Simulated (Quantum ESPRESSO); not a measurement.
# Electronic-structure run, with input and output: RuP2 (part 1 of 2)

The run: band-structure run of RuP2 (Pnnm, 6 atoms in the cell). Method and program: Kohn-Sham DFT of a periodic cell, LDA, GBRV 1.5 LDA, no spin polarisation (Quantum ESPRESSO 7.5).

The structure derives from an entry of the Crystallography Open Database.

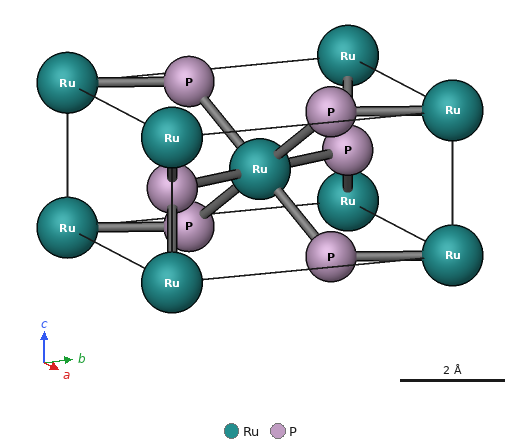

**Figure 1.** The structure (ball-and-stick view of the cell of the calculation, seen slightly off an axis). An atom can appear more than once, as a periodic image.

## Input
```
&CONTROL
  calculation = 'scf'
  prefix = 'pwscf'
  outdir = './tmp'
  pseudo_dir = './pseudo'
  tprnfor = .true.
  tstress = .true.
  disk_io = 'low'
/
&SYSTEM
  ibrav = 0
  celldm(1) = 8
  nat = 6
  ntyp = 2
  ecutwfc = 45
  ecutrho = 360
  nbnd = 36
  occupations = 'smearing'
  smearing = 'fd'
  degauss = 0.00367493
/
&ELECTRONS
  conv_thr = 1.2d-09
  electron_maxstep = 120
  mixing_beta = 0.5
/
ATOMIC_SPECIES
Ru   101.0700 ru_lda_v1.2.uspp.F.UPF
P     30.9738 p_lda_v1.5.uspp.F.UPF
CELL_PARAMETERS alat
  1.2086924508872   0.0000000000000   0.0000000000000
  0.0000000000000   1.3916651829041   0.0000000000000
  0.0000000000000   0.0000000000000   0.6781518413985
ATOMIC_POSITIONS crystal
Ru     0.5000000000    0.5000000000    0.5000000000
Ru     0.0000000000    0.0000000000    0.0000000000
P      0.3383000000    0.8727000000    0.5000000000
P      0.6617000000    0.1273000000    0.5000000000
P      0.8383000000    0.6273000000    0.0000000000
P      0.1617000000    0.3727000000    0.0000000000
K_POINTS automatic
5 5 9 0 0 0
```

## File bands.in
```
&CONTROL
  calculation = 'bands'
  prefix = 'pwscf'
  outdir = './tmp'
  pseudo_dir = './pseudo'
  disk_io = 'low'
  verbosity = 'high'
/
&SYSTEM
  ibrav = 0
  celldm(1) = 8
  nat = 6
  ntyp = 2
  ecutwfc = 45
  ecutrho = 360
  nbnd = 36
  occupations = 'smearing'
  smearing = 'fd'
  degauss = 0.00367493
/
&ELECTRONS
  conv_thr = 1d-08
  electron_maxstep = 120
  mixing_beta = 0.5
  diago_full_acc = .true.
  startingwfc = 'random'
/
ATOMIC_SPECIES
Ru   101.0700 ru_lda_v1.2.uspp.F.UPF
P     30.9738 p_lda_v1.5.uspp.F.UPF
CELL_PARAMETERS alat
  1.2086924508872   0.0000000000000   0.0000000000000
  0.0000000000000   1.3916651829041   0.0000000000000
  0.0000000000000   0.0000000000000   0.6781518413985
ATOMIC_POSITIONS crystal
Ru     0.5000000000    0.5000000000    0.5000000000
Ru     0.0000000000    0.0000000000    0.0000000000
P      0.3383000000    0.8727000000    0.5000000000
P      0.6617000000    0.1273000000    0.5000000000
P      0.8383000000    0.6273000000    0.0000000000
P      0.1617000000    0.3727000000    0.0000000000
K_POINTS crystal
60
 0.0000000000  0.0000000000  0.0000000000 1
 0.0000000000  0.0000000000  0.0833333333 1
 0.0000000000  0.0000000000  0.1666666667 1
 0.0000000000  0.0000000000  0.2500000000 1
 0.0000000000  0.0000000000  0.3333333333 1
 0.0000000000  0.0000000000  0.4166666667 1
 0.0000000000  0.0000000000  0.5000000000 1
 0.1666666667  0.0000000000  0.5000000000 1
 0.3333333333  0.0000000000  0.5000000000 1
 0.5000000000  0.0000000000  0.5000000000 1
 0.5000000000  0.0000000000  0.4285714286 1
 0.5000000000  0.0000000000  0.3571428571 1
 0.5000000000  0.0000000000  0.2857142857 1
 0.5000000000  0.0000000000  0.2142857143 1
 0.5000000000  0.0000000000  0.1428571429 1
 0.5000000000  0.0000000000  0.0714285714 1
 0.5000000000  0.0000000000  0.0000000000 1
 0.3333333333  0.0000000000  0.0000000000 1
 0.1666666667  0.0000000000  0.0000000000 1
 0.0000000000  0.0000000000  0.0000000000 1
 0.0000000000  0.1666666667  0.0000000000 1
 0.0000000000  0.3333333333  0.0000000000 1
 0.0000000000  0.5000000000  0.0000000000 1
 0.0000000000  0.5000000000  0.0714285714 1
 0.0000000000  0.5000000000  0.1428571429 1
 0.0000000000  0.5000000000  0.2142857143 1
 0.0000000000  0.5000000000  0.2857142857 1
 0.0000000000  0.5000000000  0.3571428571 1
 0.0000000000  0.5000000000  0.4285714286 1
 0.0000000000  0.5000000000  0.5000000000 1
 0.1250000000  0.5000000000  0.5000000000 1
 0.2500000000  0.5000000000  0.5000000000 1
 0.3750000000  0.5000000000  0.5000000000 1
 0.5000000000  0.5000000000  0.5000000000 1
 0.5000000000  0.5000000000  0.4375000000 1
 0.5000000000  0.5000000000  0.3750000000 1
 0.5000000000  0.5000000000  0.3125000000 1
 0.5000000000  0.5000000000  0.2500000000 1
 0.5000000000  0.5000000000  0.1875000000 1
 0.5000000000  0.5000000000  0.1250000000 1
 0.5000000000  0.5000000000  0.0625000000 1
 0.5000000000  0.5000000000  0.0000000000 1
 0.3750000000  0.5000000000  0.0000000000 1
 0.2500000000  0.5000000000  0.0000000000 1
 0.1250000000  0.5000000000  0.0000000000 1
 0.0000000000  0.5000000000  0.0000000000 1
 0.5000000000  0.0000000000  0.0000000000 1
 0.5000000000  0.1250000000  0.0000000000 1
 0.5000000000  0.2500000000  0.0000000000 1
 0.5000000000  0.3750000000  0.0000000000 1
 0.5000000000  0.5000000000  0.0000000000 1
 0.0000000000  0.5000000000  0.5000000000 1
 0.0000000000  0.3750000000  0.5000000000 1
 0.0000000000  0.2500000000  0.5000000000 1
 0.0000000000  0.1250000000  0.5000000000 1
 0.0000000000  0.0000000000  0.5000000000 1
 0.5000000000  0.0000000000  0.5000000000 1
 0.5000000000  0.1666666667  0.5000000000 1
 0.5000000000  0.3333333333  0.5000000000 1
 0.5000000000  0.5000000000  0.5000000000 1
```

Run as:
```bash
OMP_NUM_THREADS=1 mpirun -n 2 pw.x -nk 2 -in pw.in > pw.out
OMP_NUM_THREADS=1 mpirun -n 2 pw.x -nk 2 -in bands.in > bands.out
```

## Output
```
This program is part of the open-source Quantum ESPRESSO suite
     for quantum simulation of materials; please cite
         "P. Giannozzi et al., J. Phys.:Condens. Matter 21 395502 (2009);
         "P. Giannozzi et al., J. Phys.:Condens. Matter 29 465901 (2017);
         "P. Giannozzi et al., J. Chem. Phys. 152 154105 (2020);
          URL
     in publications or presentations arising from this work. More details at

     Message from routine setup:
     using ibrav=0 with symmetry is DISCOURAGED, use correct ibrav instead

     K-points division:     npool     =       2
     Subspace diagonalization in iterative solution of the eigenvalue problem:
     a serial algorithm will be used

     G-vector sticks info
     --------------------
     sticks:   dense  smooth     PW     G-vecs:    dense   smooth      PW
     Sum        3089    1543    459                67457    23797    3859

     Using Slab Decomposition

     bravais-lattice index     =            0
     lattice parameter (alat)  =       8.0000  a.u.
     unit-cell volume          =     584.0466 (a.u.)^3
     number of atoms/cell      =            6
     number of atomic types    =            2
     number of electrons       =        52.00
     number of Kohn-Sham states=           36
     kinetic-energy cutoff     =      45.0000  Ry
     charge density cutoff     =     360.0000  Ry
     scf convergence threshold =      1.2E-09
     mixing beta               =       0.5000
     number of iterations used =            8  plain     mixing
     Exchange-correlation=  SLA  PZ   NOGX NOGC
                           (   1   1   0   0   0   0   0)

     celldm(1)=   8.000000  celldm(2)=   0.000000  celldm(3)=   0.000000
     celldm(4)=   0.000000  celldm(5)=   0.000000  celldm(6)=   0.000000

     crystal axes: (cart. coord. in units of alat)
               a(1) = (   1.208692   0.000000   0.000000 )
               a(2) = (   0.000000   1.391665   0.000000 )
               a(3) = (   0.000000   0.000000   0.678152 )

     reciprocal axes: (cart. coord. in units 2 pi/alat)
               b(1) = (  0.827340  0.000000  0.000000 )
               b(2) = (  0.000000  0.718564  0.000000 )
               b(3) = (  0.000000  0.000000  1.474596 )

     PseudoPot. # 1 for Ru read from file:
     ru_lda_v1.2.uspp.F.UPF
     Pseudo is Ultrasoft + core correction, Zval = 16.0
     Generated by new atomic code, or converted to UPF format
     Using radial grid of  967 points,  6 beta functions with:
                l(1) =   0
                l(2) =   0
                l(3) =   1
                l(4) =   1
                l(5) =   2
                l(6) =   2
     Q(r) pseudized with  8 coefficients,  rinner =    1.300   1.300   1.300
                                                       1.300   1.300

     PseudoPot. # 2 for P  read from file:
     p_lda_v1.5.uspp.F.UPF
     Pseudo is Ultrasoft + core correction, Zval =  5.0
     Generated by new atomic code, or converted to UPF format
     Using radial grid of  903 points,  6 beta functions with:
                l(1) =   0
                l(2) =   0
                l(3) =   1
                l(4) =   1
                l(5) =   2
                l(6) =   2
     Q(r) pseudized with  8 coefficients,  rinner =    1.300   1.300   1.300
                                                       1.300   1.300

     atomic species   valence    mass     pseudopotential
     Ru               16.00   101.07000     Ru( 1.00)
     P                 5.00    30.97380     P ( 1.00)

      8 Sym. Ops., with inversion, found ( 4 have fractional translation)

   Cartesian axes

     site n.     atom                  positions (alat units)
         1        Ru     tau(   1) = (   0.6043462   0.6958326   0.3390759  )
         2        Ru     tau(   2) = (   0.0000000   0.0000000   0.0000000  )
         3        P      tau(   3) = (   0.4089007   1.2145062   0.3390759  )
         4        P      tau(   4) = (   0.7997918   0.1771590   0.3390759  )
         5        P      tau(   5) = (   1.0132469   0.8729916   0.0000000  )
         6        P      tau(   6) = (   0.1954456   0.5186736   0.0000000  )

     number of k points=    45  Fermi-Dirac smearing, width (Ry)=  0.0037
                       cart. coord. in units 2pi/alat
        k(    1) = (   0.0000000   0.0000000   0.0000000), wk =   0.0088889
        k(    2) = (   0.0000000   0.0000000   0.1638440), wk =   0.0177778
        k(    3) = (   0.0000000   0.0000000   0.3276880), wk =   0.0177778
        k(    4) = (   0.0000000   0.0000000   0.4915320), wk =   0.0177778
        k(    5) = (   0.0000000   0.0000000   0.6553760), wk =   0.0177778
        k(    6) = (   0.0000000   0.1437127   0.0000000), wk =   0.0177778
        k(    7) = (   0.0000000   0.1437127   0.1638440), wk =   0.0355556
        k(    8) = (   0.0000000   0.1437127   0.3276880), wk =   0.0355556
        k(    9) = (   0.0000000   0.1437127   0.4915320), wk =   0.0355556
        k(   10) = (   0.0000000   0.1437127   0.6553760), wk =   0.0355556
        k(   11) = (   0.0000000   0.2874255   0.0000000), wk =   0.0177778
        k(   12) = (   0.0000000   0.2874255   0.1638440), wk =   0.0355556
        k(   13) = (   0.0000000   0.2874255   0.3276880), wk =   0.0355556
        k(   14) = (   0.0000000   0.2874255   0.4915320), wk =   0.0355556
        k(   15) = (   0.0000000   0.2874255   0.6553760), wk =   0.0355556
        k(   16) = (   0.1654681   0.0000000   0.0000000), wk =   0.0177778
        k(   17) = (   0.1654681   0.0000000   0.1638440), wk =   0.0355556
        k(   18) = (   0.1654681   0.0000000   0.3276880), wk =   0.0355556
        k(   19) = (   0.1654681   0.0000000   0.4915320), wk =   0.0355556
        k(   20) = (   0.1654681   0.0000000   0.6553760), wk =   0.0355556
        k(   21) = (   0.1654681   0.1437127   0.0000000), wk =   0.0355556
        k(   22) = (   0.1654681   0.1437127   0.1638440), wk =   0.0711111
        k(   23) = (   0.1654681   0.1437127   0.3276880), wk =   0.0711111
        k(   24) = (   0.1654681   0.1437127   0.4915320), wk =   0.0711111
        k(   25) = (   0.1654681   0.1437127   0.6553760), wk =   0.0711111
        k(   26) = (   0.1654681   0.2874255   0.0000000), wk =   0.0355556
        k(   27) = (   0.1654681   0.2874255   0.1638440), wk =   0.0711111
        k(   28) = (   0.1654681   0.2874255   0.3276880), wk =   0.0711111
        k(   29) = (   0.1654681   0.2874255   0.4915320), wk =   0.0711111
        k(   30) = (   0.1654681   0.2874255   0.6553760), wk =   0.0711111
        k(   31) = (   0.3309361   0.0000000   0.0000000), wk =   0.0177778
        k(   32) = (   0.3309361   0.0000000   0.1638440), wk =   0.0355556
        k(   33) = (   0.3309361   0.0000000   0.3276880), wk =   0.0355556
        k(   34) = (   0.3309361   0.0000000   0.4915320), wk =   0.0355556
        k(   35) = (   0.3309361   0.0000000   0.6553760), wk =   0.0355556
        k(   36) = (   0.3309361   0.1437127   0.0000000), wk =   0.0355556
        k(   37) = (   0.3309361   0.1437127   0.1638440), wk =   0.0711111
        k(   38) = (   0.3309361   0.1437127   0.3276880), wk =   0.0711111
        k(   39) = (   0.3309361   0.1437127   0.4915320), wk =   0.0711111
        k(   40) = (   0.3309361   0.1437127   0.6553760), wk =   0.0711111
        k(   41) = (   0.3309361   0.2874255   0.0000000), wk =   0.0355556
        k(   42) = (   0.3309361   0.2874255   0.1638440), wk =   0.0711111
        k(   43) = (   0.3309361   0.2874255   0.3276880), wk =   0.0711111
        k(   44) = (   0.3309361   0.2874255   0.4915320), wk =   0.0711111
        k(   45) = (   0.3309361   0.2874255   0.6553760), wk =   0.0711111

     Dense  grid:    67457 G-vectors     FFT dimensions: (  60,  72,  36)

     Smooth grid:    23797 G-vectors     FFT dimensions: (  48,  48,  24)

     Initial potential from superposition of free atoms

     starting charge      49.9994, renormalised to      52.0000

     negative rho (up, down):  1.346E-01 0.000E+00
     Starting wfcs are   42 randomized atomic wfcs

     Self-consistent Calculation

     iteration #  1     ecut=    45.00 Ry     beta= 0.50
     Davidson diagonalization with overlap
     ethr =  1.00E-02,  avg # of iterations =  4.7

     negative rho (up, down):  1.351E-01 0.000E+00

     total energy              =    -450.22829315 Ry
     estimated scf accuracy    <       2.65433620 Ry

     iteration #  2     ecut=    45.00 Ry     beta= 0.50
     Davidson diagonalization with overlap
     ethr =  5.10E-03,  avg # of iterations =  2.0

     negative rho (up, down):  1.341E-01 0.000E+00

     total energy              =    -450.53313155 Ry
     estimated scf accuracy    <       6.27163272 Ry

     iteration #  3     ecut=    45.00 Ry     beta= 0.50
     Davidson diagonalization with overlap
     ethr =  5.10E-03,  avg # of iterations =  2.0

     negative rho (up, down):  1.344E-01 0.000E+00

     total energy              =    -451.42939220 Ry
     estimated scf accuracy    <       0.03802183 Ry

     iteration #  4     ecut=    45.00 Ry     beta= 0.50
     Davidson diagonalization with overlap
     ethr =  7.31E-05,  avg # of iterations =  5.6

     negative rho (up, down):  1.348E-01 0.000E+00

     total energy              =    -451.43601768 Ry
     estimated scf accuracy    <       0.00386098 Ry

     iteration #  5     ecut=    45.00 Ry     beta= 0.50
     Davidson diagonalization with overlap
     ethr =  7.42E-06,  avg # of iterations =  5.0

     negative rho (up, down):  1.349E-01 0.000E+00

     total energy              =    -451.43659912 Ry
     estimated scf accuracy    <       0.00033842 Ry

     iteration #  6     ecut=    45.00 Ry     beta= 0.50
     Davidson diagonalization with overlap
     ethr =  6.51E-07,  avg # of iterations =  5.5

     negative rho (up, down):  1.349E-01 0.000E+00

     total energy              =    -451.43671005 Ry
     estimated scf accuracy    <       0.00002405 Ry

     iteration #  7     ecut=    45.00 Ry     beta= 0.50
     Davidson diagonalization with overlap
     ethr =  4.63E-08,  avg # of iterations =  5.4

     negative rho (up, down):  1.349E-01 0.000E+00

     total energy              =    -451.43672935 Ry
     estimated scf accuracy    <       0.00000697 Ry

     iteration #  8     ecut=    45.00 Ry     beta= 0.50
     Davidson diagonalization with overlap
     ethr =  1.34E-08,  avg # of iterations =  2.1

     negative rho (up, down):  1.349E-01 0.000E+00

     total energy              =    -451.43673091 Ry
     estimated scf accuracy    <       0.00000043 Ry

     iteration #  9     ecut=    45.00 Ry     beta= 0.50
     Davidson diagonalization with overlap
     ethr =  8.20E-10,  avg # of iterations =  6.0

     negative rho (up, down):  1.348E-01 0.000E+00

     total energy              =    -451.43673145 Ry
     estimated scf accuracy    <          3.9E-09 Ry

     iteration # 10     ecut=    45.00 Ry     beta= 0.50
     Davidson diagonalization with overlap
     ethr =  7.58E-12,  avg # of iterations = 10.4

     negative rho (up, down):  1.348E-01 0.000E+00

     End of self-consistent calculation

          k = 0.0000 0.0000 0.0000 (  2985 PWs)   bands (ev):

   -58.4861 -58.4855 -28.7067 -28.7028 -28.5467 -28.5455 -28.3975 -28.3906
    -0.3203   1.5755   3.9958   4.5778   7.0753   8.1769   8.7005   9.5711
     9.9607  10.7588  10.7704  11.3764  11.6185  11.6900  12.4885  12.8695
    13.1687  13.4336  15.2639  16.7744  17.1575  17.6486  18.4069  19.5295
    20.2916  20.4596  20.7074  21.4352

          k = 0.0000 0.0000 0.1638 (  2973 PWs)   bands (ev):

   -58.4829 -58.4824 -28.7019 -28.6982 -28.5835 -28.5824 -28.3938 -28.3872
    -0.1182   1.7466   4.1082   4.6454   7.2863   8.4333   8.9569   9.5562
     9.6986  10.4824  10.6578  11.3246  11.8982  11.9361  12.4581  12.6758
    12.7953  13.2247  14.5720  15.8104  17.1081  17.6700  18.7292  19.4164
    19.4841  20.0667  20.5139  22.6646

          k = 0.0000 0.0000 0.3277 (  2958 PWs)   bands (ev):

   -58.4749 -58.4745 -28.6896 -28.6866 -28.6759 -28.6751 -28.3841 -28.3787
     0.4704   2.2261   4.4110   4.8131   7.8517   8.8825   9.1310   9.4653
     9.8136  10.0718  10.1425  10.9008  11.5987  12.3143  12.3581  12.3733
    12.5843  12.8519  14.1508  14.6377  16.8965  17.0886  17.8191  18.9432
    19.3675  20.2485  20.7425  21.2842

          k = 0.0000 0.0000 0.4915 (  2976 PWs)   bands (ev):

   -58.4658 -58.4655 -28.7798 -28.7793 -28.6755 -28.6736 -28.3728 -28.3693
     1.3827   2.8615   4.7860   4.9917   8.1506   8.4534   8.6713   9.0904
     9.7511  10.1889  10.2063  10.8027  11.1454  11.9969  12.2345  12.6069
    12.7536  12.7981  14.3670  14.4621  16.5367  16.5592  16.9588  18.9816
    19.0115  19.3631  19.4212  21.3270

          k = 0.0000 0.0000 0.6554 (  2976 PWs)   bands (ev):

   -58.4598 -58.4597 -28.8468 -28.8466 -28.6660 -28.6653 -28.3650 -28.3637
     2.4479   3.1344   5.0430   5.0917   7.2427   7.7904   8.5430   9.1325
     9.5424  10.1495  10.7992  10.9361  11.3135  11.3894  12.5779  12.6398
    12.6610  12.8625  14.7627  14.8143  16.3843  16.9724  17.1927  17.3789
    18.3824  18.3980  19.1523  19.8979

          k = 0.0000 0.1437 0.0000 (  2976 PWs)   bands (ev):

   -58.4860 -58.4856 -28.7063 -28.7031 -28.5466 -28.5456 -28.3969 -28.3913
    -0.1715   1.3637   3.9905   4.5237   7.1026   8.5441   8.5776   8.8907
     9.7918  11.1716  11.2160  11.6361  11.6925  11.7889  12.4980  12.8693
    13.1292  13.3062  15.5605  16.8024  17.0059  17.3897  18.1038  18.3035
    20.2375  20.5408  21.5133  21.6100

          k = 0.0000 0.1437 0.1638 (  2981 PWs)   bands (ev):

   -58.4829 -58.4825 -28.7015 -28.6985 -28.5834 -28.5825 -28.3932 -28.3879
     0.0293   1.5413   4.0996   4.5961   7.3089   8.7607   8.8180   9.0209
     9.4910  10.9817  11.0198  11.2170  11.9109  12.3416  12.4352  12.4967
    12.8240  13.3112  14.8412  15.8632  16.9752  17.3975  18.4595  18.6249
    19.2305  19.4153  22.0386  22.7925

          k = 0.0000 0.1437 0.3277 (  2973 PWs)   bands (ev):

   -58.4749 -58.4745 -28.6893 -28.6869 -28.6759 -28.6752 -28.3836 -28.3793
     0.6138   2.0456   4.3846   4.7741   7.8457   8.9310   9.0303   9.3435
     9.6117  10.2347  10.2714  10.9255  11.9493  11.9639  12.2474  12.4326
    12.8693  13.2870  14.2710  14.7514  16.8225  16.9957  17.7774  18.3703
    19.0652  19.2722  21.0243  22.4077

          k = 0.0000 0.1437 0.4915 (  2985 PWs)   bands (ev):

   -58.4657 -58.4655 -28.7797 -28.7794 -28.6753 -28.6737 -28.3725 -28.3697
     1.5186   2.7495   4.7038   4.9540   8.0077   8.5182   8.8667   8.9705
     9.2717  10.0294  10.5492  11.0276  11.7574  11.8693  12.0572  12.3349
    12.8594  13.1245  14.4233  14.5722  16.5569  16.7101  16.8902  18.0519
    18.9174  19.3752  20.1118  21.8478

          k = 0.0000 0.1437 0.6554 (  2987 PWs)   bands (ev):
```

Cost: a run of the LDA band structure behind this (6 atoms in its input) took 3.7 min of wall time on 2 MPI ranks of Arm Neoverse V1. The host was shared with other jobs.
